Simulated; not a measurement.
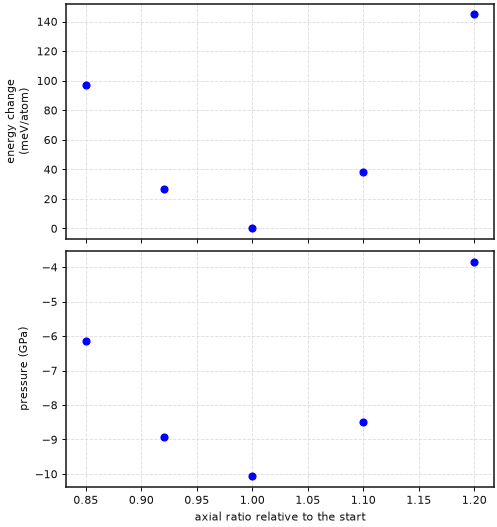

Plotted: energy change and pressure against relative axial ratio for AgPd, space group R-3m (No. 166).

The given structure:
```xyz
2
Lattice="1.4119 0.8152 4.6344 -1.4119 0.8152 4.6344 0.0000 -1.6304 4.6344" Properties=species:S:1:pos:R:3 pbc="T T T"
Ag    0.0000    0.0000    0.0000
Pd    0.0000    0.0000    6.9515
```

Method: deformation of a crystal at fixed volume, lengths along the axis scaled against those across it, fractional coordinates fixed, by plane-wave density functional theory with PAW datasets, free energies less that of the undisturbed cell, pressure positive in compression; scalar-relativistic. Level: LDA, no spin polarisation.

- wave cutoff: 420 eV
- k mesh: 21×21×21
- occupations: Gaussian
- smearing width: 0.15 eV
- k shift: (0, 0, 0) (mesh steps)
- start: as given
- path: axial
- axis direction: (0, 0, 1) (Cartesian unit vector)

> Where does the curve of the energy change have its lowest point?

The lowest computed point is at relative axial ratio 1.00 (0 meV/atom), and no other minimum shows among the points.

> What does the pressure do across the range?

It goes from −6.158 GPa at relative axial ratio 0.85 to −3.845 GPa at 1.20, not monotonically, with a low of −10.055 GPa at 1.00.

Note: reference crystal is not relaxed; the atomic fractions, and in a volume scan the shape, are frozen while scaling, which makes layered, chain and framework solids too stiff.

Timing: 5 of the runs behind this (LDA single point; inputs of 2 atoms) took 17 to 29 s of wall time each (median 19 s), on one thread (processor not recorded). The program was a development build.
